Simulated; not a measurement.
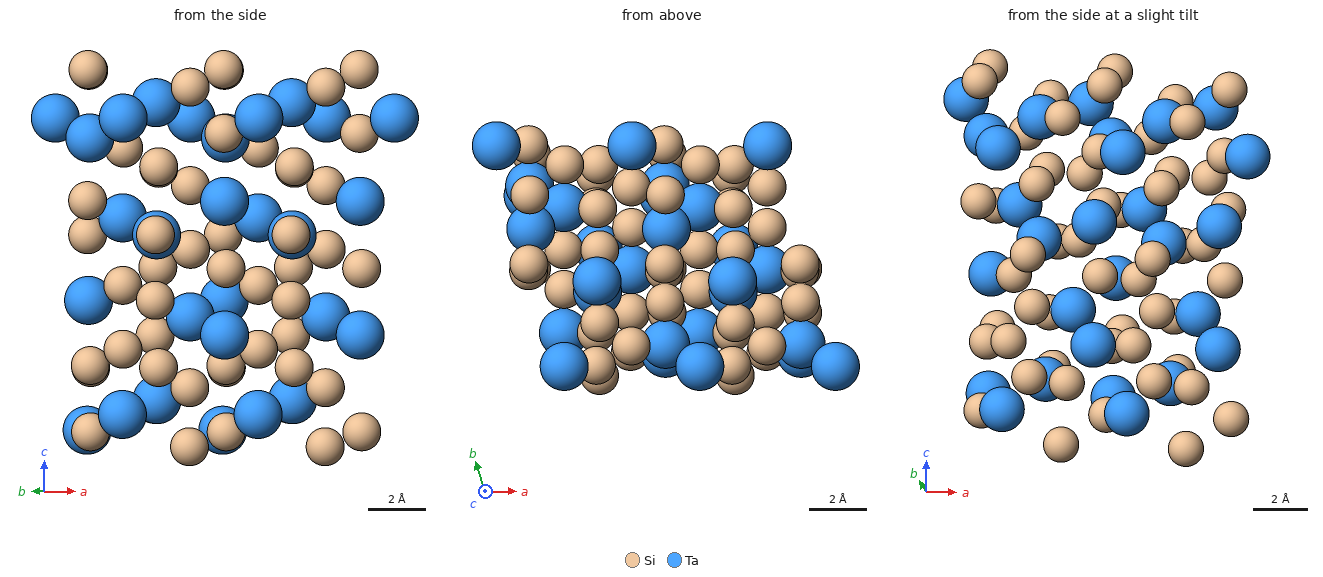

A spheres-only picture of a periodic slab, seen from the side, from above and from the side at a slight tilt. The surface normal points up in side views; the vacuum is left out. 2×1 cells are drawn in the plane, with atoms at the edges repeated.

The cell holds 12 Ta, 24 Si. The slab was cut from bulk TaSi2 (P6_222).

> Read the thickness off the scale bar.

About 13 Å from the lowest to the highest atom.

> What is the orientation of the surface?

(1 0 1).

Electronic-structure method: DFT PBEsol, scalar-relativistic, plane waves, PAW. Parameters: 420 eV cutoff, the zone sampled with 8×5×1 points, Gaussian smearing of 0.1 eV, no spin polarisation.

> Give the work function of each face.

5.13 eV at the top and 4.58 eV at the bottom.

Starting structure: a structure based on an entry of the Crystallography Open Database, from which, or from its relaxed cell, a slab was cut. The atoms were relaxed in a fixed cell with the program, DFT PBEsol, scalar-relativistic, plane waves, PAW.

Run time: the PBEsol relaxation behind this (36 atoms in its input) took 32 min (wall time) on 4 threads of Intel Xeon at 2.5 GHz (Skylake/Cascade Lake), with a peak memory of 4.8 GiB. The host was shared with other jobs. The program was a development build.
